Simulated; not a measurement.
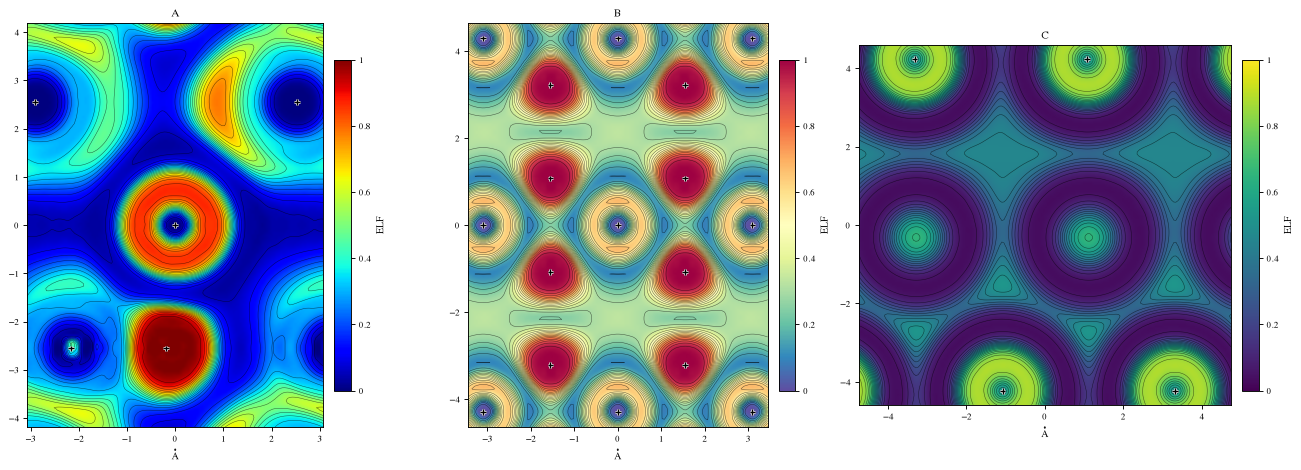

The ELF of 3 systems, each on a plane through atoms (crosses mark nuclei in the plane).

Computed with DFT PBEsol, scalar-relativistic, plane waves, PAW.

System 1: SrGaSnH, the (110) plane of the conventional cell. Space group P3m1; changed on purpose from its base cell (strained and moved within a subgroup); not relaxed (largest force 0.5 eV/Å); computed pressure about −3 GPa in this cell.

```
CELL_PARAMETERS angstrom
4.42808 0.00000 0.00000
-2.21404 3.83483 0.00000
0.00000 0.00000 5.43918
ATOMIC_POSITIONS crystal
Sr 0.00000 0.00000 0.98878
Ga 0.66667 0.33333 0.59205
Sn 0.33333 0.66667 0.45363
H 0.66667 0.33333 0.95485
```

System 2: K, the (010) plane of the conventional cell. Space group P-1; a structure from a database of computed crystals, not necessarily the ambient phase; changed on purpose from its base cell (all atoms moved at random, cell strained at random).

System 3: TiH2, the (010) plane of the conventional cell. Space group I4/mmm; a structure from a database of computed crystals, not necessarily the ambient phase; changed on purpose from its base cell (strain along c alone, the other axes held, atoms relaxed: -2.0 %); computed pressure about 3 GPa in this cell; computed without spin polarisation.

```yaml
crystal:
  lattice:
    - [2.18799, 2.18799, 0.00000]
    - [-2.18799, 2.18799, 0.00000]
    - [0.00000, 0.00000, 4.28847]
  atoms:
    - { symbol: Ti, position: [0.00000, 0.00000, 0.00000] }
    - { symbol: Ti, position: [0.50000, 0.50000, 0.50000] }
    - { symbol: H, position: [0.00000, 0.50000, 0.75000] }
    - { symbol: H, position: [0.50000, 0.00000, 0.75000] }
    - { symbol: H, position: [0.50000, 0.00000, 0.25000] }
    - { symbol: H, position: [0.00000, 0.50000, 0.25000] }
```

Which map belongs to which system?

Answer. Panel A is system 1, SrGaSnH: the plane holds Sr, Ga, Sn and H. Ga–H (1.97 Å): the ELF climbs to about 1 towards the hydrogen. Panel B is system 3, TiH2: the plane holds Ti and H. Ti–H (1.88 Å): the ELF climbs to about 1 towards the hydrogen. Panel C is system 2, K: the plane holds K. K–K (4.40 Å): the ELF is about 0.15 at the midpoint; no shared electron pair shows on this line.

Time and hardware: 3 timed runs behind this (PBEsol single point; inputs of 2 to 6 atoms) took 4.1 to 33 s of wall time each, on one thread (processor not recorded). Launch command: `dft run input.yaml --threads 1 --pin off --max-ram 1331MiB --backend cpu --events-out ev --progress --plain --runs-dir out`. The program was a development build.
